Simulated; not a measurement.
# Run report: Hf2S, single-point calculation (part 2 of 2)

Hf2S (P6₃/mmc, 54 atoms in the cell); DFT PBE, scalar-relativistic, plane waves, PAW, no spin polarisation; cutoff 420 eV, 3×3×1 k-mesh, Gaussian smearing of 0.05 eV. The structure derives from a Materials Project entry.

What the program printed, continued:
```
--- Forces (eV/Å), atoms counted from 1 ---
  atom   1  Hf     0.00000000    -0.00000000     0.07336381
  atom   2  Hf     0.00000000    -0.00000000     0.07336381
  atom   3  Hf    -0.00000000    -0.00000000     0.07336381
  atom   4  Hf    -0.00000000    -0.00000000     0.07336381
  atom   5  Hf     0.00000000    -0.00000000     0.07336381
  atom   6  Hf    -0.00000000    -0.00000000     0.07336381
  atom   7  Hf     0.00000000    -0.00000000     0.07336381
  atom   8  Hf     0.00000000    -0.00000000     0.07336381
  atom   9  Hf     0.00000000    -0.00000000     0.07336381
  atom  10  Hf     0.00000000     0.00000000     0.07336381
  atom  11  Hf     0.00000000     0.00000000     0.07336381
  atom  12  Hf     0.00000000     0.00000000     0.07336381
  atom  13  Hf    -0.00000000     0.00000000     0.07336381
  atom  14  Hf    -0.00000000     0.00000000     0.07336381
  atom  15  Hf    -0.00000000     0.00000000     0.07336381
  atom  16  Hf     0.00000000     0.00000000     0.07336381
  atom  17  Hf    -0.00000000     0.00000000     0.07336381
  atom  18  Hf     0.00000000     0.00000000     0.07336381
  atom  19  Hf     0.00000000    -0.00000000    -0.07336381
  atom  20  Hf     0.00000000    -0.00000000    -0.07336381
  atom  21  Hf    -0.00000000    -0.00000000    -0.07336381
  atom  22  Hf     0.00000000    -0.00000000    -0.07336381
  atom  23  Hf    -0.00000000    -0.00000000    -0.07336381
  atom  24  Hf    -0.00000000    -0.00000000    -0.07336381
  atom  25  Hf    -0.00000000    -0.00000000    -0.07336381
  atom  26  Hf     0.00000000    -0.00000000    -0.07336381
  atom  27  Hf     0.00000000    -0.00000000    -0.07336381
  atom  28  Hf     0.00000000     0.00000000    -0.07336381
  atom  29  Hf     0.00000000     0.00000000    -0.07336381
  atom  30  Hf     0.00000000     0.00000000    -0.07336381
  atom  31  Hf     0.00000000     0.00000000    -0.07336381
  atom  32  Hf     0.00000000     0.00000000    -0.07336381
  atom  33  Hf     0.00000000     0.00000000    -0.07336381
  atom  34  Hf    -0.00000000     0.00000000    -0.07336381
  atom  35  Hf    -0.00000000     0.00000000    -0.07336381
  atom  36  Hf    -0.00000000     0.00000000    -0.07336381
  atom  37  S      0.00000000    -0.00000000     0.00000000
  atom  38  S      0.00000000    -0.00000000     0.00000000
  atom  39  S      0.00000000    -0.00000000    -0.00000000
  atom  40  S      0.00000000    -0.00000000    -0.00000000
  atom  41  S      0.00000000    -0.00000000     0.00000000
  atom  42  S      0.00000000    -0.00000000    -0.00000000
  atom  43  S      0.00000000    -0.00000000    -0.00000000
  atom  44  S      0.00000000    -0.00000000    -0.00000000
  atom  45  S      0.00000000    -0.00000000     0.00000000
  atom  46  S     -0.00000000     0.00000000    -0.00000000
  atom  47  S     -0.00000000     0.00000000     0.00000000
  atom  48  S     -0.00000000     0.00000000    -0.00000000
  atom  49  S     -0.00000000     0.00000000     0.00000000
  atom  50  S     -0.00000000     0.00000000    -0.00000000
  atom  51  S     -0.00000000     0.00000000    -0.00000000
  atom  52  S     -0.00000000     0.00000000    -0.00000000
  atom  53  S     -0.00000000     0.00000000    -0.00000000
  atom  54  S     -0.00000000     0.00000000     0.00000000
  max |Σ_I F_I| component: 1.53e-16 eV/Å
--- Band table (eV) ---
  k-point 0: bands = ["-43.7449", "-43.7419", "-43.7217", "-43.7217", "-43.7217", "-43.7217", "-43.7217", "-43.7217", "-43.7188", "-43.7188", ... 395 levels left out ..., "6.3694", "6.3694", "6.3694", "6.3714", "6.3714", "6.3752", "6.3753", "6.4039", "6.4039", "10.5871", "11.5214", "11.7155", "11.7155", "11.7155", "11.7155", "11.7155", "11.7155", "11.9656", "11.9656", "11.9656", "11.9656", "12.0537", "12.0537", "12.0537", "12.0537", "12.0537", "12.0537", "12.1774", "12.1774",
      "12.1774", "12.1774", "12.2119", "12.2119", "12.2119", "12.2119", "12.2119", "12.2119", "12.4607", "12.4607", "12.4607", "12.4607", "12.4607", "12.4607", "12.8155", "12.8155", "12.9250", "12.9250", "13.9086", "14.3678", "14.3678", "14.3678", "14.3678", "14.3678", "14.3678", "14.5236", "14.5236", "14.5236", "14.5236", "14.5236", "14.5236", "14.9896", "14.9896", "15.1784", "15.1784", "15.4436", "15.6979", "15.6979", "15.6979", "15.6979",
      "15.6979", "15.6979", "15.9040", "15.9040", "15.9040", "15.9040", "15.9040", "15.9040", "16.6226", "16.6226", "16.6226", "16.6226", "16.6226", "16.6226", "16.6652", "16.6652", "16.8880", "16.8880", "16.9007", "16.9957", "16.9957", "16.9957", "16.9957", "16.9957", "16.9957", "17.3284", "17.3284", "17.3284", "17.3284", "17.5612", "17.5612", "17.5612", "17.5612", "17.5912", "17.5912", "17.5912", "17.5912", "17.5912", "17.5912", "17.6915",
      "17.6915", "17.6915", "17.6915", "17.6915", "17.6915", "18.2819", "18.2819", "18.2819", "18.2819", "18.2819", "18.2819", "18.3281", "18.4705", "18.6167", "18.6167", "18.6167", "18.6167", "18.9247", "18.9247", "19.0200", "19.0200", "19.2836", "19.2836", "19.4660", "19.4660", "19.4660", "19.4660", "19.4660", "19.4660", "19.8152", "19.8152", "19.8152", "19.8152", "19.8152", "19.8152", "20.2858", "20.2858", "20.2858", "20.2858", "20.2858",
      "20.2858", "20.3795", "20.3795", "20.3863", "20.3863", "20.7293", "20.7293", "20.7293", "20.7293", "20.7293", "20.7293", "21.0205", "21.0205", "21.0749", "21.1856", "21.1856", "21.1856", "21.1856", "21.1856", "21.1856", "21.2693", "21.2693", "21.4938", "21.4938", "21.4938", "21.4938", "21.4938", "21.4938", "21.6108", "21.6108", "21.6108", "21.6108", "21.6304", "21.6855", "21.6855", "21.6855", "21.6855", "21.6855", "21.6855", "21.7039",
      "21.7039", "21.8066", "21.8066", "21.8066", "21.8066", "21.8819", "21.8819", "21.8819", "21.8819", "21.8819", "21.8819"]
  k-point 1: bands = ["-43.7416", "-43.7386", "-43.7328", "-43.7299", "-43.7255", "-43.7255", "-43.7226", "-43.7226", "-43.7152", "-43.7152", ... 395 levels left out ..., "6.3692", "6.3692", "6.3707", "6.3709", "6.3748", "6.3748", "6.3765", "6.3906", "6.3906", "10.8501", "11.1309", "11.2634", "11.4488", "11.4488", "11.5254", "11.5767", "11.5767", "11.6271", "11.6271", "11.6585", "11.6585", "11.6861", "12.0370", "12.0370", "12.0713", "12.2138", "12.2138", "12.3405", "12.3405",
      "12.5021", "12.5021", "12.5051", "12.5895", "12.5895", "12.6492", "12.6492", "12.6708", "12.7622", "12.7622", "12.7845", "12.8031", "12.8031", "12.8127", "12.8127", "12.9858", "12.9858", "13.2397", "13.7740", "13.8350", "13.8350", "13.8790", "13.8790", "14.0804", "14.0804", "14.1830", "14.2582", "14.2582", "14.3555", "14.4299", "14.6455", "14.8129", "14.8568", "14.8885", "15.0819", "15.2086", "15.7027", "15.7476", "15.7476", "15.8165",
      "15.8165", "15.8879", "15.8879", "15.9710", "15.9733", "16.0641", "16.2562", "16.2562", "16.2969", "16.4567", "16.4567", "16.5735", "16.5772", "16.5772", "16.7236", "16.7236", "16.7290", "16.9589", "16.9589", "16.9717", "16.9717", "16.9987", "17.0591", "17.0591", "17.1663", "17.1663", "17.2122", "17.3135", "17.3373", "17.3373", "17.5121", "17.5121", "17.5547", "17.5547", "17.6417", "17.6417", "17.6481", "17.6481", "17.6921", "17.6998",
      "17.6998", "17.7086", "17.8111", "17.8111", "18.0533", "18.0927", "18.1017", "18.5472", "18.5472", "18.5627", "18.6330", "18.6847", "18.6847", "18.7317", "18.7497", "18.7497", "18.9150", "19.0071", "19.0071", "19.1021", "19.1325", "19.1325", "19.2579", "19.3126", "19.3344", "19.4432", "19.4432", "19.4435", "19.4760", "19.4760", "19.4853", "19.4853", "19.5753", "19.5919", "19.6810", "19.6810", "19.6833", "19.6833", "19.7281", "20.1411",
      "20.1874", "20.2409", "20.2565", "20.2565", "20.3711", "20.4591", "20.4591", "20.5788", "20.5788", "20.7322", "20.7322", "20.7661", "20.8681", "20.8750", "21.0998", "21.1344", "21.1968", "21.2076", "21.2384", "21.2384", "21.3083", "21.3083", "21.3088", "21.3088", "21.3237", "21.3237", "21.3368", "21.3376", "21.3376", "21.3639", "21.4032", "21.4745", "21.4745", "21.4913", "21.4913", "21.4913", "21.4944", "21.4944", "21.6541", "21.6541",
      "21.6855", "21.6901", "21.7527", "22.1261", "22.1605", "22.1605", "22.1799", "22.1799", "22.2228", "22.2365", "22.4434"]
  k-point 2: bands = ["-43.7355", "-43.7355", "-43.7355", "-43.7326", "-43.7326", "-43.7326", "-43.7160", "-43.7160", "-43.7160", "-43.7132", ... 395 levels left out ..., "6.3693", "6.3693", "6.3693", "6.3736", "6.3736", "6.3736", "6.3763", "6.3763", "6.3763", "11.2217", "11.2217", "11.2217", "11.2258", "11.2258", "11.2258", "11.3241", "11.3241", "11.3241", "11.8000", "11.8000", "11.8000", "11.9617", "11.9617", "11.9617", "12.0075", "12.0075", "12.0075", "12.5510", "12.5510",
      "12.5510", "12.6268", "12.6268", "12.6268", "12.6387", "12.6387", "12.6387", "12.7209", "12.7209", "12.7209", "13.1669", "13.1669", "13.1669", "13.2386", "13.2386", "13.2386", "13.5192", "13.5192", "13.5192", "13.6688", "13.6688", "13.6688", "13.7388", "13.7388", "13.7388", "13.7530", "13.7530", "13.7530", "14.4598", "14.4598", "14.4598", "14.7422", "14.7422", "14.7422", "15.2058", "15.2058", "15.2058", "15.8797", "15.8797", "15.8797",
      "16.1306", "16.1306", "16.1306", "16.1532", "16.1532", "16.1532", "16.2382", "16.2382", "16.2382", "16.2615", "16.2615", "16.2615", "16.3902", "16.3902", "16.3902", "16.7583", "16.7583", "16.7583", "17.1701", "17.1701", "17.1701", "17.2621", "17.2621", "17.2621", "17.2940", "17.2940", "17.2940", "17.3081", "17.3081", "17.3081", "17.3106", "17.3106", "17.3106", "17.4398", "17.4398", "17.4398", "17.5889", "17.5889", "17.5889", "17.6777",
      "17.6777", "17.6777", "18.2596", "18.2596", "18.2596", "18.2698", "18.2698", "18.2698", "18.6631", "18.6631", "18.6631", "18.8480", "18.8480", "18.8480", "19.0120", "19.0120", "19.0120", "19.0404", "19.0404", "19.0404", "19.2147", "19.2147", "19.2147", "19.2870", "19.2870", "19.2870", "19.2983", "19.2983", "19.2983", "19.3571", "19.3571", "19.3571", "19.3808", "19.3808", "19.3808", "19.7388", "19.7388", "19.7388", "19.8655", "19.8655",
      "19.8655", "19.9350", "19.9350", "19.9350", "20.1367", "20.1367", "20.1367", "20.8334", "20.8334", "20.8334", "20.8444", "20.8444", "20.8444", "20.8729", "20.8729", "20.8729", "21.0867", "21.0867", "21.0867", "21.1557", "21.1557", "21.1557", "21.1678", "21.1678", "21.1678", "21.3007", "21.3007", "21.3007", "21.4515", "21.4515", "21.4515", "21.6343", "21.6343", "21.6343", "21.7340", "21.7340", "21.7340", "21.7801", "21.7801", "21.7801",
      "21.8219", "21.8219", "21.8219", "21.8736", "21.8736", "21.8736", "21.8744", "21.8744", "21.8744", "22.3453", "22.3453"]
```

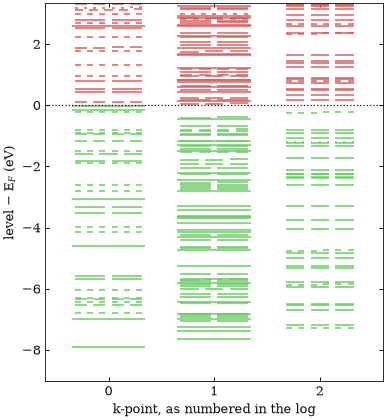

Figure 1. Kohn–Sham levels near the Fermi level (dotted) at the few k-points that the log prints; levels within 0.02 eV of each other stand side by side. The system is metallic on the full mesh.

Summary:

- outcome: converged
- space group (tolerance 0.01 Å): P6₃/mmc (194)
- electrons treated: 1044
- free energy: −582260.2818 eV
- Fermi energy: 18.498 eV
- gap on the k-point mesh: none (metallic)
- largest force (length of the vector): 0.073 eV/Å
- hardware: 8 threads of Intel Xeon @ 2.50GHz (Skylake/Cascade Lake), 32 GiB of memory available, shared host
- wall time: 18 s (CPU time 2.2 min)
- peak memory: 7.4 GiB

Remarks:

Warnings of the run: the structure was made exactly symmetric. Spin–orbit coupling is left out, which matters for Hf. The k-point mesh may be coarse for a cell of this size, so the results may not be converged.
